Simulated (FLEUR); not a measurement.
# A series of single points on Ga

System: Ga (P2₁/m, 2 atoms in the cell).
Method: Kohn-Sham DFT of a periodic cell, PBEsol, all-electron, no spin polarisation (FLEUR MaX-R8.1 (later development tree)).

The 7 runs differ only in the geometry, by an even scaling of the cell at fixed fractional positions. The structure derives from a Materials Project entry.

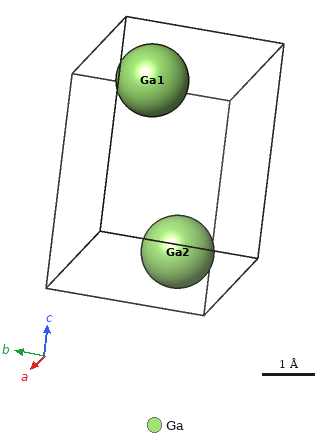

Figure 1. The structure of run 4 (spheres-only view of the cell of the calculation, seen at an oblique angle; atoms are numbered from 1 in the order of the input). An atom can appear more than once, as a periodic image.

## Input of run 4
```
<?xml version="1.0" encoding="UTF-8" standalone="no"?>
<fleurInput fleurInputVersion="0.39">
   <comment>
      Ga                                                                                                  
   </comment>
   <calculationSetup>
      <cutoffs Kmax="4.26" Gmax="13.2" GmaxXC="13.2" numbands="0"/>
      <scfLoop itmax="60" minDistance="0.00001" maxIterBroyd="15" imix="Anderson" alpha="0.05" precondParam="0.0" spinf="2.0" sdNocoIR="T"/>
      <coreElectrons ctail="T" frcor="F" kcrel="0" coretail_lmax="0"/>
      <xcFunctional name="PBEs" relativisticCorrections="F"/>
      <magnetism jspins="1"/>
      <soc l_soc="F" theta="0.0" phi="0.0" spav="F"/>
      <expertModes spex="0" secvar="F"/>
      <geometryOptimization l_f="T" forcealpha="1.0" forcemix="BFGS" epsdisp="0.0005" epsforce="0.0002"/>
      <ldaU l_linMix="F" mixParam="0.05" spinf="1.0"/>
   </calculationSetup>
   <cell>
      <bzIntegration valenceElectrons="42.0" mode="hist" fermiSmearingEnergy="0.00183747">
         <kPointListSelection listName="default-1"/>
         <!-- k-points included here -->
         <xi:include xmlns:xi="http://www.w3.org/2001/XInclude" href="kpts.xml"> </xi:include>
      </bzIntegration>
      <!-- symmetry operations included here -->
      <xi:include xmlns:xi="http://www.w3.org/2001/XInclude" href="sym.xml"> </xi:include>
      <bulkLattice scale="1.0">
         <bravaisMatrix>
            <row-1>    5.2504567990011290     0.0000000000000000     0.0000000000000000</row-1>
            <row-2>    0.0000000000000000     6.2013418611799951     0.0000000000000000</row-2>
            <row-3>   -2.5387168436244982     0.0000000000000000     7.5405234655447311</row-3>
         </bravaisMatrix>
      </bulkLattice>
   </cell>
   <atomSpecies>
      <species name="Gallium (Ga)" element="Ga" atomicNumber="31">
         <mtSphere radius="2.3" gridPoints="783" logIncrement="0.016"/>
         <atomicCutoffs lmax="9" lnonsphr="9"/>
         <electronConfig flipSpins="F">
            <coreConfig>(1s1/2) (2s1/2) (2p1/2) (2p3/2)</coreConfig>
            <valenceConfig>(3s1/2) (3p1/2) (3p3/2) (4s1/2) (3d3/2) (3d5/2) (4p1/2) (4p3/2)</valenceConfig>
            <stateOccupation state="(4p1/2)" spinUp="0.166667" spinDown="0.166667"/>
            <stateOccupation state="(4p3/2)" spinUp="0.333333" spinDown="0.333333"/>
         </electronConfig>
         <energyParameters s="4" p="4" d="3" f="4"/>
         <lo type="SCLO" l="0" n="3" eDeriv="0"/>
         <lo type="SCLO" l="1" n="3" eDeriv="0"/>
         <lo type="SCLO" l="1" n="3" eDeriv="1"/>
         <lo type="HELO" l="2" n="4" eDeriv="0"/>
         <lo type="HELO" l="2" n="4" eDeriv="1"/>
         <lo type="SCLO" l="3" n="4" eDeriv="2"/>
      </species>
   </atomSpecies>
   <atomGroups>
      <atomGroup species="Gallium (Ga)">
         <relPos label="                   1">.1345962700 -1.000/4.000 -.2298331700</relPos>
         <relPos label="                   2">-.1345962700 1.000/4.000 .2298331700</relPos>
         <force calculate="T" relaxXYZ="TTT"/>
      </atomGroup>
   </atomGroups>
   <output dos="F" band="F" slice="F">
      <checks vchk="F" cdinf="F"/>
      <bandDOS minEnergy="-.5*Htr" maxEnergy="0.5*Htr" sigma="0.015" storeEVData="T"/>
      <vacuumDOS vacdos="F" integ="F" star="F" nstars="0" locx1="0.0" locy1="0.0" locx2="0.0" locy2="0.0" nstm="0" tworkf="0.0"/>
      <unfoldingBand unfoldBand="F" supercellX="1" supercellY="1" supercellZ="1"/>
      <plotting iplot="0" polar="F">
         <plot TwoD="T" vec1="  1.0  0.0  0.0" vec2="  0.0  1.0  0.0" vec3="  0.0  0.0  1.0" zero="  0.0  0.0  0.0" file="plot"/>
      </plotting>
      <chargeDensitySlicing numkpt="0" minEigenval="0.0" maxEigenval="0.0" nnne="0" pallst="F"/>
      <specialOutput eonly="F"/>
      <moessbauerParams electricFieldGradient="T" isomerShift="T" coreHyperfine="T" valenceHyperfine="T"/>
      <magneticCircularDichroism mcd="F" energyLo="-10.0" energyUp="0.0"/>
   </output>
  <!-- We include the file relax.xml here to enable relaxations (see documentation) -->
  <xi:include xmlns:xi="http://www.w3.org/2001/XInclude" href="relax.xml"> <xi:fallback/> </xi:include>
</fleurInput>
```

Command:
```bash
inpgen -f crystal.txt -profile fastHighL; fleur_MPI
```

Lattice vectors (Å) and fractional positions of run 4:
```
   2.778422    0.000000    0.000000
   0.000000    3.281609    0.000000
  -1.343431    0.000000    3.990273
Ga  0.134596  0.750000  0.770167
Ga  0.865404  0.250000  0.229833
```

Run 6 has the same physical settings and fractional positions; its lattice vectors (Å) are:
```
   2.814984    0.000000    0.000000
   0.000000    3.324793    0.000000
  -1.361110    0.000000    4.042783
```

## Results, with one run withheld

```tsv
run	volume per atom (Å³)	free energy per atom, from the lowest run given (meV)
1	17.100	8.97
2	17.463	2.82
3	17.827	0.00
4	18.191	0.15
5	18.555	2.87
6	18.919	?
7	19.283	15.03
```

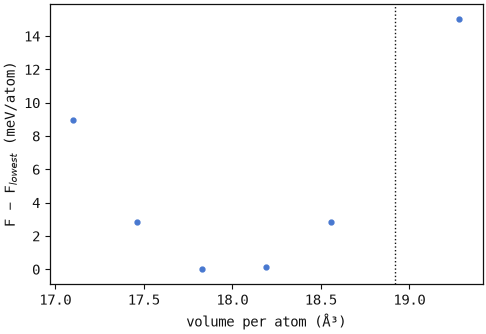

Figure 2. Free energy per atom of the runs given; the dotted line marks run 6.

Fit the runs given and predict run 6.

A cubic polynomial in V^(−2/3) (the Birch–Murnaghan form), fitted to the 6 runs given, misses them by at most 0.01 meV per atom. With x = V^(−2/3) − 0.14535 Å⁻², it reads F = −0.24875 − 218 x + 3.6053e+05 x² + 1.3521e+06 x³ (meV per atom). At run 6 it gives 7.93 meV per atom, and the run itself gives 7.91. The fit has its minimum at 17.990 Å³ per atom, where V d²F/dV² gives 60.8 GPa. Cell shape and fractional positions are held, so this is the stiffness under even scaling; the relaxed bulk modulus wasn't computed.

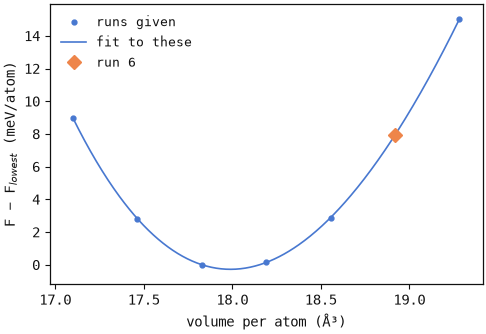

Figure 3. The fit and the withheld run.

## Output (run 6)
```
Welcome to FLEUR        (www.flapw.de)
      MaX-Release 8.1          (www.max-centre.eu)

 ========== k-point set info ==========
 Selected k-point list: default-1
 k-point list type: mesh
 10 x 8 x 7
 Number of k points: 180

 ------------Calculation Setup---------------------------
 Number of MPI-tasks      :            1
 Number of PE/node        :            1
 Number of OMP-threads    :            1
 Most efficient MPI parallelization for:
           1           2           3           4           5           6           9          10          12          15          18          20          30          36          45          60          90         180
 Additional eigenvalue parallelization possible
 Number of basis functions:          431
 Approximate size of matrices (H+S) per k-point:         0.003 GB
 --------------------------------------------------------

 Iteration:     1   Distance:       5.22261601 me/bohr^3

 Iteration:     2   Distance:       4.66992036 me/bohr^3

 Iteration:     3   Distance:       2.41279487 me/bohr^3

 Iteration:     4   Distance:       0.36756869 me/bohr^3

 Iteration:     5   Distance:       0.44897909 me/bohr^3

 Iteration:     6   Distance:       0.03946911 me/bohr^3

 Iteration:     7   Distance:       0.04368155 me/bohr^3

 Iteration:     8   Distance:       0.04159427 me/bohr^3

 Iteration:     9   Distance:       0.00161112 me/bohr^3

 Iteration:    10   Distance:       0.00194923 me/bohr^3

 Iteration:    11   Distance:       0.00084104 me/bohr^3

 Iteration:    12   Distance:       0.00004926 me/bohr^3

 Iteration:    13   Distance:       0.00002015 me/bohr^3

 Iteration:    14   Distance:       0.00000190 me/bohr^3

 ********************************************************************
 Run finished successfully
 Stop message:
   all done
 ********************************************************************
```

Wall-clock times with 2 atoms in the input: PBEsol equation of state (6 runs), 1.9 to 2.2 min each; PBEsol single point, 3.6 min. They ran on one thread of Arm Neoverse V2. Each time covers all that its run computed. The hosts were shared with other jobs.
